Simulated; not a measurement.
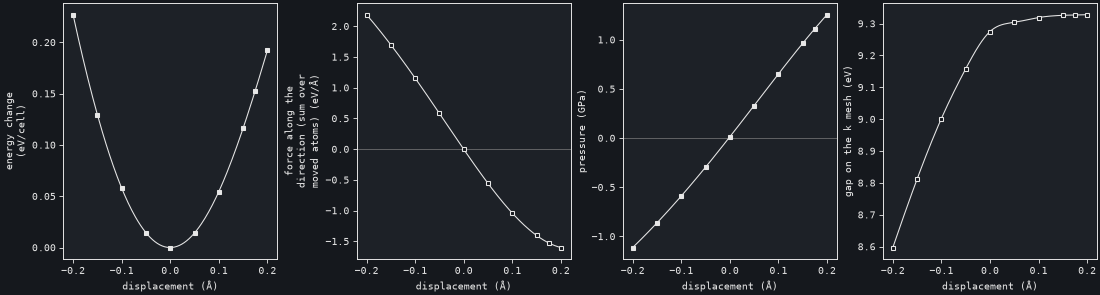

The figure shows the energy change, force along the direction (sum over moved atoms), pressure and gap on the k mesh against displacement for H, space group I4/mmm (No. 139).

Structure:
```
CELL_PARAMETERS angstrom
3.70974 -3.70974 0.00000
3.70974 3.70974 0.00000
-3.70974 0.00000 4.57113
ATOMIC_POSITIONS crystal
H 0.45895 0.45895 0.91789
H 0.20895 0.70895 0.41789
H 0.95895 0.95895 0.91789
H 0.70895 0.20895 0.41789
H 0.04105 0.04105 0.08211
H 0.79105 0.29105 0.58211
H 0.54105 0.54105 0.08211
H 0.29105 0.79105 0.58211
```

Calculation: one atom of a crystal moved along a line, all else fixed, by plane-wave density functional theory with PAW datasets, free energies less that of the undisturbed cell, pressure positive in compression; scalar-relativistic. Level: PBE, no spin polarisation.

wave cutoff 420 eV; k mesh 6×6×6; occupations Gaussian; smearing width 0.05 eV; k shift (0, 0, 0) (mesh steps); start relaxed; moved atom 1; direction (0.5774, 0.5774, 0.5774) (Cartesian unit vector).

> Does the undistorted structure sit at the bottom of the curve?

Yes: the energy rises on both sides of the starting structure, which is therefore a minimum along this path.

> What does the force along the direction (sum over moved atoms) do across the range?

It falls from 2.19 eV/Å at displacement −0.200 Å to −1.60 eV/Å at 0.200 Å, and changes sign near 0.000 Å.

> How does the pressure vary with displacement?

It rises from −1.113 GPa at displacement −0.200 Å to 1.255 GPa at 0.200 Å, and changes sign near −0.002 Å.

> How does the gap on the k mesh respond?

It stays open and runs from 8.597 eV at displacement −0.200 Å to 9.328 eV at 0.200 Å.

> What does the calculation give for the harmonic force constant k (E = k x²/2 near the start)?

11.5 eV/Å².

Run times: 9 of the runs behind this (PBE single point; inputs of 8 atoms) took 2.7 to 7.3 s of wall time each (median 7.2 s), on one thread of Arm Neoverse V1. Launch command: `dft run input.yaml --threads 1 --pin off --max-ram 2560MiB --backend cpu --events-out ev --progress --plain --runs-dir out`. The hosts were shared, so the times are rough. The program was a development build.
